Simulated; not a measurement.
Consider LuSnPt.

Space group P-62m; the calculation finds a residual pressure of about 3 GPa at this fixed cell. Spin-orbit coupling, left out here, splits and shifts the levels of such heavy elements, by tenths of an eV up to several eV. The cell comes from a database of computed structures, not from a measurement.

```
Lu Sn Pt
1.0
     7.39626    0.00000    0.00000
    -3.69813    6.40535    0.00000
     0.00000    0.00000    3.94068
Lu Sn Pt
3 3 3
Direct
  0.40379 0.40379 0.50000
  0.59621 0.00000 0.50000
  0.00000 0.59621 0.50000
  0.73837 0.73837 0.00000
  0.26163 0.00000 0.00000
  0.00000 0.26163 0.00000
  0.66667 0.33333 0.00000
  0.33333 0.66667 0.00000
  0.00000 0.00000 0.50000
```

Theory: DFT PBE, scalar-relativistic, plane waves, PAW.

**Which states lie at the band edges, or at the Fermi level if it is a metal?**

The calculation finds no gap at the Fermi level.
The states at the Fermi level: Lu 5d (40 %), Sn 5p (30 %) and Pt 5d (20 %) by Löwdin projection on a minimal orbital set; in space Pt about 50 %, Sn about 25 % and Lu about 25 %. The two measures disagree here: the projection uses a minimal set of atomic orbitals, while the spatial cells share out diffuse density by volume.

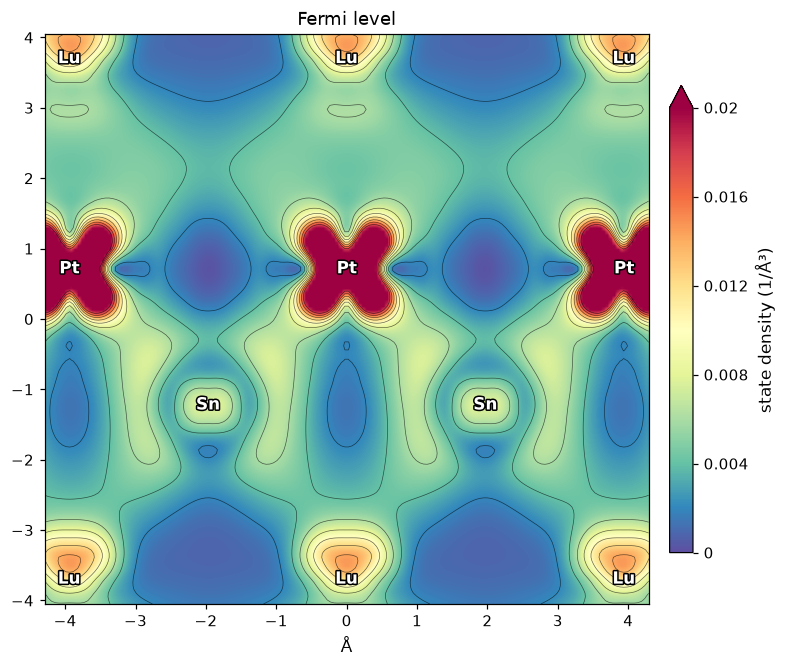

Computed densities of these states (window −0.25 to +0.25 eV about the Fermi level) on the (11̄0) plane of the conventional cell.

In a PAW calculation such maps are meaningful between the atoms, not at the nuclei.

Cost of the run: 2.8 min on 2 threads of Arm Neoverse N1 (shared host), peak memory 0.93 GiB.
